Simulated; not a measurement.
**Ga₂₄As₂₄N: single-point calculation (part 1 of 2)**

System: Ga₂₄As₂₄N (defect cell, 49 atoms in the cell).
Method: DFT PBE, scalar-relativistic, plane waves, PAW, spin-polarised.

The structure derives from a Materials Project entry.

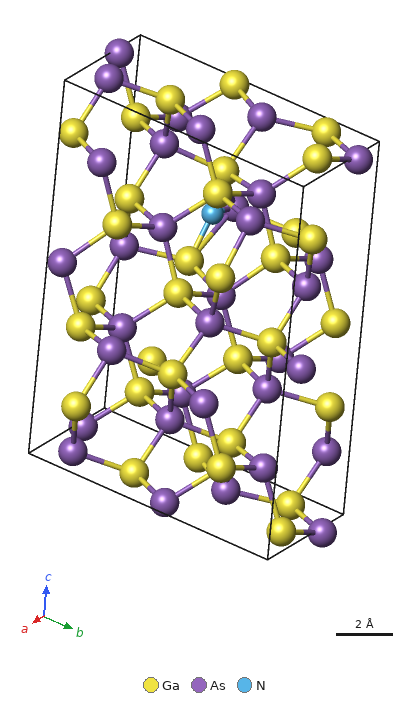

Figure 1. The structure (ball-and-stick view of the cell of the calculation, seen slightly off an axis). An atom can appear more than once, as a periodic image. Near neighbours in the periodic cell (some may lie outside the picture): Ga has 4 As at 2.41 to 2.49 Å; Ga has 4 As at 2.43 to 3.03 Å and 1 N at 1.91 Å; As has 4 Ga at 2.42 to 2.54 Å; As has 4 Ga at 2.41 to 3.03 Å and 1 N at 1.80 Å; N has 1 As at 1.80 Å and 2 Ga at 1.91 Å.

### Results in brief

```csv
quantity,value
outcome,converged
electrons treated,677
free energy,−207736.7613 eV
Fermi energy,8.377 eV
gap on the k-point mesh,0.35 eV
net moment of the cell,1.00 μB
integrated absolute moment,1.09 μB
largest force (length of the vector),0.029 eV/Å
hardware,"8 threads of AMD EPYC (Zen 5), 32 GiB of memory available, shared host"
wall time,2.3 min (CPU time 18 min)
peak memory,12 GiB
```

### Input
```yaml
crystal:
  lattice:
    - [5.990386, -3.458551, 6.586109]
    - [-5.990386, 3.458551, 6.586109]
    - [-5.990386, -10.375652, -6.586108]
  atoms:
    - { symbol: Ga, position: [0.1713630781, 0.8324597395, -0.0019470891] }
    - { symbol: Ga, position: [0.6743739903, 0.3383639267, 0.0045854397] }
    - { symbol: Ga, position: [0.8311209021, 1.007959685, 0.8402426728] }
    - { symbol: Ga, position: [0.3532124373, 0.4908756697, 0.8180776543], spin: 0.2 }
    - { symbol: Ga, position: [0.4933054356, 0.1606705148, 0.6666657157] }
    - { symbol: Ga, position: [0.9846429727, 0.6972618522, 0.6664838512], spin: 0.2 }
    - { symbol: Ga, position: [0.2003215641, 0.3401366664, 0.5157211272], spin: 0.2 }
    - { symbol: Ga, position: [0.6585949465, 0.8347859827, 0.4938426476] }
    - { symbol: Ga, position: [0.8399112996, 0.5010798618, 0.3350472697] }
    - { symbol: Ga, position: [0.3364992824, 1.0005679448, 0.3290557621] }
    - { symbol: Ga, position: [0.4989729119, 0.6656651677, 0.1572295648] }
    - { symbol: Ga, position: [1.0090473657, 0.1752278623, 0.1765614858] }
    - { symbol: Ga, position: [0.0873021032, 0.4215107722, -0.0023357032] }
    - { symbol: Ga, position: [0.5876377979, 0.9261223003, 0.004310295] }
    - { symbol: Ga, position: [0.7536645576, 0.5873672716, 0.8342671545] }
    - { symbol: Ga, position: [0.2499610923, 0.0851528619, 0.8338307832] }
    - { symbol: Ga, position: [0.4203914285, 0.7492696549, 0.6665715673], spin: 0.2 }
    - { symbol: Ga, position: [0.8877761461, 0.2351984487, 0.6665818789] }
    - { symbol: Ga, position: [0.0833682155, 0.9181700763, 0.4995567891] }
    - { symbol: Ga, position: [0.5854880601, 0.4195183835, 0.4990764152] }
    - { symbol: Ga, position: [0.7560484184, 0.0904709702, 0.335354835] }
    - { symbol: Ga, position: [0.2501926742, 0.5885908045, 0.3291944893] }
    - { symbol: Ga, position: [0.4195201636, 0.2551866218, 0.1668498531] }
    - { symbol: Ga, position: [0.9193746273, 0.7550167341, 0.1664604493] }
    - { symbol: As, position: [0.3551424228, 0.0241903601, 0.0009158491] }
    - { symbol: As, position: [0.8580378513, 0.5244490467, 0.000586322] }
    - { symbol: As, position: [0.0192264284, 0.1866884703, 0.8348950133] }
    - { symbol: As, position: [0.5309779604, 0.6989062409, 0.8375304753] }
    - { symbol: As, position: [0.6694575, 0.3559119103, 0.6667011128] }
    - { symbol: As, position: [0.191075586, 0.8568373057, 0.6666832769] }
    - { symbol: As, position: [0.3595815874, 0.5276762199, 0.4958025645] }
    - { symbol: As, position: [0.8515960608, 0.0188451715, 0.4983405489] }
    - { symbol: As, position: [0.0209805649, 0.6900472595, 0.3324262399] }
    - { symbol: As, position: [0.5239763769, 0.1904560148, 0.3327107984] }
    - { symbol: As, position: [0.6906500594, 0.8591497024, 0.1683093879] }
    - { symbol: As, position: [0.1891118259, 0.3577335783, 0.1650201973] }
    - { symbol: As, position: [0.2712172665, 0.59679685, -0.0168731468] }
    - { symbol: As, position: [0.7776916579, 0.113442348, 0.0102740158] }
    - { symbol: As, position: [0.9355228201, 0.7814253045, 0.8381564144] }
    - { symbol: As, position: [0.4451584942, 0.2658700138, 0.8382184469] }
    - { symbol: As, position: [0.6063971941, 0.9378098569, 0.6668409789] }
    - { symbol: As, position: [0.0315160629, 0.4527563287, 0.6710964852], spin: 0.1 }
    - { symbol: As, position: [0.2734669569, 0.0952283278, 0.4953353817] }
    - { symbol: As, position: [0.7639395117, 0.6092388844, 0.4950560992] }
    - { symbol: As, position: [0.9545103295, 0.2804423239, 0.3501848998] }
    - { symbol: As, position: [0.4346492936, 0.770250089, 0.323832122] }
    - { symbol: As, position: [0.6085099544, 0.441731161, 0.1688247204] }
    - { symbol: As, position: [0.1066322991, 0.9393939088, 0.1645593629] }
    - { symbol: "N", position: [0.2140786642, 0.419697427, 0.6670304014], spin: 0.2 }
magnetization:
  spin_polarized: true
basis:
  ecutwfc: 420
  fft_grid_basis: typed
kpoints:
  mp_grid: { grid: [2, 2, 2] }
hamiltonian:
  xc: pbe
  pseudopotentials: { kind: paw }
scf:
  occupations: { method: gaussian, width: 0.05 }
output:
  forces: true
  stress: false
  eigenvalues: true
  bader: true
  write_density: true
  volumetric_format: npy
  populations: true
```

Command:
```bash
dft run input.yaml --threads 8 --pin off --max-ram 16384MiB --backend cpu --events-out ev --progress --plain --runs-dir out
```

### What the program printed
```
Engine: dft, x86_64-unknown-linux-gnu
Pseudopotentials: kind: paw
Pseudopotential: Ga, paw, valence charge 13, recommended cutoff 420 eV (normal), Ga.paw
Pseudopotential: As, paw, valence charge 15, recommended cutoff 420 eV (normal), As.paw
Pseudopotential: N, paw, valence charge 5, recommended cutoff 420 eV (normal), N.paw
Functional definition: PBE
  parameter kappa = 0.804
  parameter beta = 0.06672455060314922
  exchange = pbe_x(kappa = kappa, mu = beta*pi^2/3)
  correlation = pbe_c(beta = beta)
Crystal: 49 atoms, lattice volume = 1091.611 Å³
Basis set: ecut = 420 eV, 21217 PW (Γ), exchange–correlation on 128×128×192 points (8 copies of the dense FFT grid, shifted against one another)
Bands: 407, of which v1, the nominal top of the filled ones, is band 339 counted from 1 (338 counted from 0)
Symmetry: 1 space group operations
Space group: P1 (ITA 1), of the structure as read, at distance tolerance 1.0e-4 Å
Magnetic group: BNS 1.1 (UNI 1), of the structure as read, at distance tolerance 1.0e-4 Å
k-points: 8
Non-local potential: Ga, projectors of the file, l = 0: 2, l = 1: 2, l = 2: 3, l = 3: 1
Non-local potential: As, projectors of the file, l = 0: 2, l = 1: 2, l = 2: 3, l = 3: 1
Non-local potential: N, projectors of the file, l = 0: 2, l = 1: 2, l = 2: 1
PAW form: soft (Blöchl's): semilocal exchange-correlation on the pseudo side does not see the compensation charge
PAW one-centre angular grid: Ga, 590 points (default); XC on 64 Gauss nodes
PAW one-centre angular grid: As, 590 points (default); XC on 64 Gauss nodes
PAW one-centre angular grid: N, 110 points (default); XC on 64 Gauss nodes
Initial density: superposition of atomic densities (chi_scale 0.1, normalization cell, long waves kept (reshape's long-wave potential 0.37 eV rms))
Starting moments: Σ|m| = 1.1 μB on 6 of 49 sites
Initial wavefunctions: pseudopotential atomic-orbital guess
Functional: x = pbe(κ = 0.804, μ = 0.2195149727645171), c = pbe(β = 0.06672455060314922)
SCF iter   1: F=—  HF=-207741.613780 eV  |F-HF|=—  |Δ(HF+E_count)|=         —  Δρ=2.00e-2 (↑1.96e-2 ↓2.00e-2)  dr2=2.41e1  dr2_m=3.43e-1  M=0.101 μB ∫|m|=0.181 μB  β_m=0.30  ethr=3.10e-3  ⟨swp⟩=6.0  Hψ=25264  notcnv=0
preconditioner: auto → Kerker (q_TF=auto, 2.519 Å⁻¹)  [metal: Δε(μ)=0.024 eV  Ē_g=14.037 eV  σ=0.050 eV  W_gap=0.26  n_scr=300 (ndim 8)  ℏωp=23.5 eV  f_vac=0.014  D(μ)=5.39/eV (n_scr^D=12)]
spin=Collinear: Kerker preconditioning applied to the charge; magnetization (m = ρ↑ − ρ↓) channel mixes plain (no charge-response kernel on spin).
SCF iter   2: F=—  HF=-207739.544800 eV  |F-HF|=—  |Δ(HF+E_count)|=    2.07e0  Δρ=1.56e-2 (↑1.52e-2 ↓1.56e-2)  dr2=1.57e1  dr2_m=1.72e-1  M=0.122 μB ∫|m|=0.175 μB  β_m=0.30  ethr=3.10e-3  ⟨swp⟩=1.0  Hψ=7504  notcnv=0  defer=211
SCF iter   3: F=—  HF=-207736.864914 eV  |F-HF|=—  |Δ(HF+E_count)|=    2.68e0  Δρ=4.61e-3 (↑4.61e-3 ↓4.55e-3)  dr2=1.68e0  dr2_m=8.68e-2  M=0.132 μB ∫|m|=0.163 μB  β_m=0.30  ethr=2.32e-3  ⟨swp⟩=2.8  Hψ=9174  notcnv=0  defer=813
SCF iter   4: F=—  HF=-207736.667365 eV  |F-HF|=—  |Δ(HF+E_count)|=   1.98e-1  Δρ=3.74e-3 (↑3.74e-3 ↓3.07e-3)  dr2=8.72e-1  dr2_m=4.37e-2  M=0.159 μB ∫|m|=0.180 μB  β_m=0.30  ethr=2.49e-4  ⟨swp⟩=2.1  Hψ=13026  notcnv=0  defer=992
SCF iter   5: F=—  HF=-207736.710678 eV  |F-HF|=—  |Δ(HF+E_count)|=   4.33e-2  Δρ=2.49e-3 (↑2.49e-3 ↓2.12e-3)  dr2=2.49e-1  dr2_m=2.23e-2  M=0.198 μB ∫|m|=0.213 μB  β_m=0.30  ethr=1.29e-4  ⟨swp⟩=2.0  Hψ=8976  notcnv=0  defer=992
SCF iter   6: F=—  HF=-207736.675197 eV  |F-HF|=—  |Δ(HF+E_count)|=   3.55e-2  Δρ=1.76e-3 (↑1.37e-3 ↓1.76e-3)  dr2=9.44e-2  dr2_m=1.16e-2  M=0.242 μB ∫|m|=0.256 μB  β_m=0.30  ethr=3.68e-5  ⟨swp⟩=2.2  Hψ=11044  notcnv=0  defer=992
SCF iter   7: F=—  HF=-207736.682388 eV  |F-HF|=—  |Δ(HF+E_count)|=   7.19e-3  Δρ=9.53e-4 (↑9.04e-4 ↓9.53e-4)  dr2=2.61e-2  dr2_m=6.80e-3  M=0.319 μB ∫|m|=0.332 μB  β_m=0.30  ethr=1.40e-5  ⟨swp⟩=2.0  Hψ=11040  notcnv=0  defer=992
SCF iter   8: F=—  HF=-207736.684024 eV  |F-HF|=—  |Δ(HF+E_count)|=   1.64e-3  Δρ=8.54e-4 (↑8.54e-4 ↓7.49e-4)  dr2=1.45e-2  dr2_m=5.37e-3  M=0.421 μB ∫|m|=0.435 μB  β_m=0.30  ethr=3.85e-6  ⟨swp⟩=2.0  Hψ=10787  notcnv=0  defer=992
SCF iter   9: F=—  HF=-207736.687423 eV  |F-HF|=—  |Δ(HF+E_count)|=   3.40e-3  Δρ=8.72e-4 (↑8.72e-4 ↓8.17e-4)  dr2=3.97e-3  dr2_m=6.68e-3  M=0.562 μB ∫|m|=0.579 μB  β_m=0.30  ethr=2.14e-6  ⟨swp⟩=2.1  Hψ=11333  notcnv=0  defer=988
SCF iter  10: F=—  HF=-207736.694793 eV  |F-HF|=—  |Δ(HF+E_count)|=   7.37e-3  Δρ=1.03e-3 (↑1.03e-3 ↓1.02e-3)  dr2=9.27e-4  dr2_m=1.04e-2  M=0.740 μB ∫|m|=0.761 μB  β_m=0.30  ethr=5.86e-7  ⟨swp⟩=2.1  Hψ=11450  notcnv=0  defer=988
SCF iter  11: F=—  HF=-207736.708839 eV  |F-HF|=—  |Δ(HF+E_count)|=   1.40e-2  Δρ=1.18e-3 (↑1.15e-3 ↓1.18e-3)  dr2=6.83e-4  dr2_m=1.34e-2  M=0.900 μB ∫|m|=0.928 μB  β_m=0.30  ethr=1.37e-7  ⟨swp⟩=3.0  Hψ=12046  notcnv=0  defer=988
SCF iter  12: F=—  HF=-207736.724911 eV  |F-HF|=—  |Δ(HF+E_count)|=   1.61e-2  Δρ=1.11e-3 (↑1.06e-3 ↓1.11e-3)  dr2=6.40e-4  dr2_m=1.18e-2  M=0.979 μB ∫|m|=1.016 μB  β_m=0.30  ethr=1.01e-7  ⟨swp⟩=3.0  Hψ=12163  notcnv=0  defer=988
SCF iter  13: F=—  HF=-207736.738159 eV  |F-HF|=—  |Δ(HF+E_count)|=   1.32e-2  Δρ=9.05e-4 (↑8.61e-4 ↓9.05e-4)  dr2=5.26e-4  dr2_m=7.78e-3  M=0.997 μB ∫|m|=1.044 μB  β_m=0.30  ethr=9.46e-8  ⟨swp⟩=3.0  Hψ=11992  notcnv=0  defer=988
Mixer restart at iter 13: flushing history
spin-set hold released at iteration 13 (site moments contracting): the magnetisation degrees of freedom join the quasi-Newton model from the next iteration; the mixer history was flushed
SCF iter  14: F=—  HF=-207736.746923 eV  |F-HF|=—  |Δ(HF+E_count)|=   8.76e-3  Δρ=7.25e-4 (↑6.58e-4 ↓7.25e-4)  dr2=7.88e-4  dr2_m=4.76e-3  M=1.000 μB ∫|m|=1.055 μB  β_m=0.65  ethr=7.77e-8  ⟨swp⟩=3.0  Hψ=11848  notcnv=0  defer=988
preconditioner: auto → Resta (q_TF=auto, 2.519 Å⁻¹)  ε∞=3.7  [insulator: Δε(μ)=0.220 eV  Ē_g=14.428 eV  σ=0.050 eV  W_gap=1.00  n_scr=300 (ndim 8)  ℏωp=23.5 eV  f_vac=0.076  D(μ)=0.03/eV (n_scr^D=0)  ε∞_Penn≈3.7]
spin=Collinear: Resta preconditioning applied to the charge; magnetization (m = ρ↑ − ρ↓) channel mixes plain (no charge-response kernel on spin).
SCF iter  15: F=—  HF=-207736.760826 eV  |F-HF|=—  |Δ(HF+E_count)|=   1.39e-2  Δρ=7.42e-5 (↑6.72e-5 ↓7.42e-5)  dr2=2.40e-4  dr2_m=2.20e-5  M=1.000 μB ∫|m|=1.089 μB  β_m=0.66  ethr=7.77e-8  ⟨swp⟩=4.5  Hψ=16693  notcnv=0  defer=988
SCF iter  16: F=—  HF=-207736.760861 eV  |F-HF|=—  |Δ(HF+E_count)|=   3.49e-5  Δρ=3.31e-5 (↑3.31e-5 ↓3.25e-5)  dr2=7.31e-5  dr2_m=3.42e-6  M=1.000 μB ∫|m|=1.091 μB  β_m=0.78  ethr=3.54e-8  ⟨swp⟩=2.0  Hψ=12055  notcnv=0  defer=988
SCF iter  17: F=—  HF=-207736.761251 eV  |F-HF|=—  |Δ(HF+E_count)|=   3.90e-4  Δρ=2.25e-5 (↑1.78e-5 ↓2.25e-5)  dr2=3.30e-5  dr2_m=7.91e-7  M=1.000 μB ∫|m|=1.091 μB  β_m=0.74  ethr=1.08e-8  ⟨swp⟩=2.0  Hψ=11370  notcnv=0  defer=988
SCF iter  18: F=—  HF=-207736.761251 eV  |F-HF|=—  |Δ(HF+E_count)|=   4.71e-7  Δρ=8.32e-6 (↑7.19e-6 ↓8.32e-6)  dr2=4.15e-6  dr2_m=1.19e-7  M=1.000 μB ∫|m|=1.091 μB  β_m=0.70  ethr=4.87e-9  ⟨swp⟩=2.1  Hψ=10367  notcnv=0  defer=988
SCF iter  19: F=—  HF=-207736.761252 eV  |F-HF|=—  |Δ(HF+E_count)|=   1.01e-6  Δρ=2.51e-6 (↑2.51e-6 ↓2.31e-6)  dr2=3.33e-7  dr2_m=8.65e-9  M=1.000 μB ∫|m|=1.091 μB  β_m=0.74  ethr=6.14e-10  ⟨swp⟩=2.5  Hψ=10949  notcnv=0  defer=988
SCF iter  20: F=—  HF=-207736.761253 eV  |F-HF|=—  |Δ(HF+E_count)|=   3.22e-7  Δρ=1.16e-6 (↑9.34e-7 ↓1.16e-6)  dr2=5.15e-8  dr2_m=2.38e-9  M=1.000 μB ∫|m|=1.091 μB  β_m=0.75  ethr=1.48e-11  ⟨swp⟩=9.0  Hψ=36302  notcnv=0
SCF iter  21: F=-207736.761253 eV  HF=-207736.761253 eV  |F-HF|=2.85e-9  |Δ(HF+E_count)|=   5.48e-8  Δρ=4.42e-7 (↑4.42e-7 ↓4.28e-7)  dr2=9.03e-9  dr2_m=2.82e-10  M=1.000 μB ∫|m|=1.091 μB  ethr=7.61e-12  ⟨swp⟩=3.0  Hψ=17408  notcnv=0
SCF 1 converged in 21 iterations: F = -207736.761253 eV  dr2 = 9.03e-9
  greatest PAW one-centre occupation: 1.000 electrons in one spin orbital (limit 2), on the As atom at site 41 (counted from 0), in its partial waves of l = 2
```

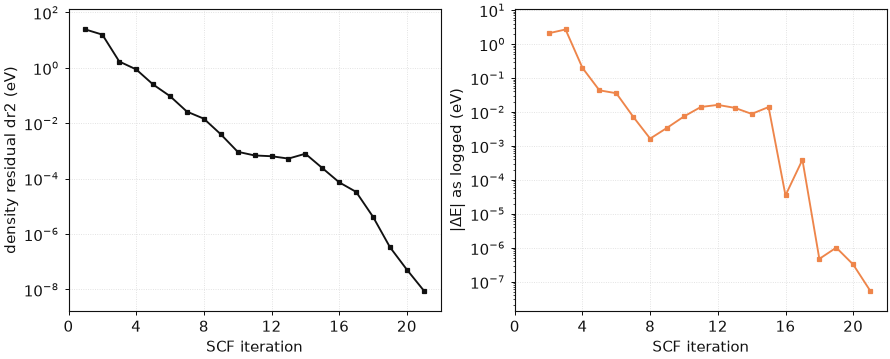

Figure 2. Convergence of the self-consistent field: density residual dr2 and size of the energy change against the SCF iteration. The residual falls almost steadily, with no more than small rises.

```
SCF converged after 21 iterations
Magnetization: 1.0000 μB (339.0000 up, 338.0000 down)
Absolute magnetization: 1.0856 μB (∫|ρ↑−ρ↓|, with the PAW one-centre terms)
Spin contamination: 0.0034 ħ² per cell (⟨S²⟩ above its minimum at these occupations)
Per-site moments (μB) at R_I (Å): [(-9.537469707566089e-5, 1.010694983284638), (0.0017093848426423892, 0.9987701205607301), (0.006899672295637185, 0.9990510827344334), (0.0055007468361232955, 0.7878840380288118), (-0.00028001716312085545, 1.0034232616688297), (-0.0012862702302035719, 0.9968104844344169), (0.005700518310431512, 0.7869249273287738), (0.007689687844976373, 1.0001167110130706), (7.876123482613556e-5, 1.010910799816559), (0.0018478375765395884, 0.9989928007278908), (0.005091876124277463, 1.01281242393624), (0.0033550910560978045, 1.013022552202456), (-3.6068986778546266e-5, 1.0091494971704105), (0.0011672793644404917, 1.0064768281564376), (0.0009724592584841695, 1.0031537864579152), (0.0006579651532869721, 1.0089647584595625), (-0.0002522536892162102, 1.007323989552722), (-0.0008925434704594496, 0.9921688788457086), (0.0005532541051206431, 1.0090642841648667), (0.001151989361275566, 1.0027709998709828), (3.348553513568466e-5, 1.0094902638315282), (0.0010440652687071354, 1.006704560671686), (0.00025793067479068304, 1.0098823741706426), (0.000284053876214459, 1.0099980391597445), (0.00031479882329052704, 1.0082808776718086), (0.0005157683007043064, 1.0092282410439144), (0.010877383000543247, 1.0046764001260078), (0.006228847588953197, 1.0031537864579152), (-0.0009429614644541322, 1.0031334810362267), (-0.0001339550402651377, 1.0027712269266917), (0.0056963604584311526, 1.0027709998709828), (0.01254399121770308, 1.0040196293333628), (0.0003343961013585329, 1.008504842850034), (0.0004572116660335702, 1.0091681578014733), (0.001488190524792943, 1.0064768281564376), (0.001146146911539218, 1.006704560671686), (0.006840432901531783, 1.014780792679044), (0.005924200267320062, 0.9987701205607301), (0.01390840361938731, 0.9990510827344334), (0.006714216946983332, 1.0005024591551261), (0.0009781592610188978, 1.0040335877425888), (0.10071343575411666, 0.7436287960080106), (0.0066815606148684535, 1.001422122960247), (0.01720688486137003, 1.000108816803742), (0.004496326713295914, 1.0143608472711039), (0.0072355241121586315, 0.9989928007278908), (0.0026665997543936686, 1.005256347505513), (0.0024631709220471133, 1.0053685127503444), (0.04264273008298727, 0.7436287960080106)]
Free energy (F): -207736.761253 eV
Harris-Foulkes:  -207736.761253 eV  (|F-HF|=2.85e-9)
Internal energy: -207736.761253 eV  (E = F + TS)
E sigma→0 (E₀):  -207736.761253 eV
Entropy (-TS):   -0.000000 eV (-0.000 meV/atom)
Fermi energy:    8.376857 eV
--- Per-component energies (eV) ---
  E_band       = -7497.043753
  E_kinetic    = 5397.909690
  E_local      = -94437.076898  (includes V_loc(G=0)·N_el)
  E_nonlocal   = -5849.120523
  E_hartree    = 47550.169985
  E_xc         = -3622.398160
  E_vxc        = -3375.100993  (∫ρ·V_xc dr)
  E_paw        = -91913.274112  (= ΣΔE_a)
  E_vpaw       = -4333.990611  (= ΣTr[D̂ρ^β])
  E_aug_tail   = -0.002669  (compensation charges beyond the density's cutoff)
  E_ewald      = -64862.968567
  E_smearing   = -0.000000  (= −TS)
  E_closure    = -0.000000  (closes the sum)
  Σ components = -207736.761253   (vs F -207736.761253, Δ=0.00e0)
--- Forces (eV/Å), atoms counted from 1 ---
  atom   1  Ga    -0.00280690    -0.00451667     0.00182943
  atom   2  Ga     0.00472621    -0.00049811    -0.00417654
  atom   3  Ga     0.00032039     0.00171021    -0.00277470
  atom   4  Ga    -0.00375970    -0.01690718    -0.01038431
  atom   5  Ga    -0.00208281     0.00049145    -0.00935041
  atom   6  Ga    -0.00185308     0.00255375    -0.00373779
  atom   7  Ga     0.00843288     0.00998721    -0.01383379
  atom   8  Ga     0.00080037     0.00538440    -0.00356537
  atom   9  Ga    -0.00358018     0.00467367     0.00121230
  atom  10  Ga     0.00334065    -0.00389942    -0.00450962
  atom  11  Ga     0.00188024    -0.00018289    -0.00516615
  atom  12  Ga     0.00776431     0.00300152    -0.00124539
  atom  13  Ga    -0.00477136    -0.00150415     0.00596394
  atom  14  Ga    -0.00145829     0.00131241     0.00394472
  atom  15  Ga     0.00363486    -0.00535039     0.00423185
  atom  16  Ga    -0.00543058    -0.00059341     0.00220800
  atom  17  Ga    -0.00488640     0.00114087     0.01402187
  atom  18  Ga    -0.00553306     0.00305863    -0.00404954
  atom  19  Ga    -0.00326954     0.00558187    -0.00102682
  atom  20  Ga     0.01175704    -0.00378103     0.00880061
  atom  21  Ga    -0.00108230     0.00028368     0.00258626
  atom  22  Ga    -0.00080431     0.00239207     0.00324802
  atom  23  Ga    -0.00138985    -0.00174819     0.00279348
  atom  24  Ga     0.00108572     0.00168789     0.00367928
  atom  25  As     0.00058504     0.00217476    -0.00414412
  atom  26  As    -0.00181032     0.00099120     0.00029063
  atom  27  As     0.00502555    -0.00153648    -0.00118792
  atom  28  As    -0.00533510     0.00079443     0.00166468
  atom  29  As     0.00959968    -0.00504611    -0.00148344
  atom  30  As     0.00718020    -0.00252205    -0.00062423
  atom  31  As    -0.00683724     0.00458322     0.00057372
  atom  32  As     0.00271601    -0.00139920    -0.00362491
  atom  33  As    -0.00145663    -0.00368746    -0.00351061
  atom  34  As    -0.00384959     0.00082369     0.00135398
  atom  35  As     0.00207626     0.00061646    -0.00129181
  atom  36  As    -0.00165183    -0.00343369    -0.00584543
  atom  37  As     0.00478957     0.00357986     0.00329409
  atom  38  As    -0.00075804    -0.00027150    -0.00361287
  atom  39  As    -0.00014471     0.00757368    -0.00089618
  atom  40  As     0.00594849    -0.00394966     0.00735247
  atom  41  As    -0.00014656     0.00153474    -0.00008413
  atom  42  As    -0.02272539     0.01467956     0.00950450
  atom  43  As     0.00865933    -0.00342954     0.00896475
  atom  44  As    -0.00399187    -0.00312543     0.00145802
  atom  45  As    -0.00351876    -0.00843711     0.00034562
  atom  46  As    -0.00199878    -0.00624428    -0.00259055
  atom  47  As     0.00049256    -0.00256886     0.00129712
  atom  48  As    -0.00222277     0.00134584     0.00024517
```
